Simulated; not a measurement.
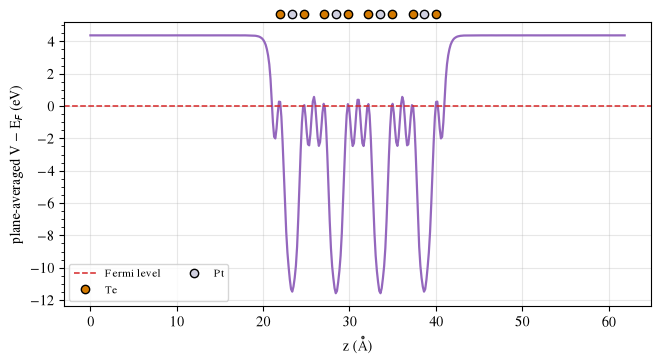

*Te2Pt (slab). Plane average of the electrostatic potential energy of an electron across the slab. Circles mark the heights of the atoms.*

Level of theory: DFT PBE+D3(BJ), scalar-relativistic, plane waves, PAW.

Core electrons are frozen (PAW), and the valence fields are smoothed inside the atomic spheres.

Q: How far below the vacuum level is the Fermi level?

A: The potential is flat in the vacuum, 4.37 eV above the Fermi level; this is the work function, the same on both faces.

Q: What are the slab's thickness and the vacuum gap?

A: The outermost nuclei are 18.1 Å apart, in 12 atomic planes; the rest of the cell's height, 43.9 Å, is vacuum.

A run of the calculation behind this (12 atoms in its input) took 44 s on 8 threads of Intel Xeon at 2.7 GHz, with a peak memory of 4.6 GiB. The host was shared with other jobs. The program was a development build.
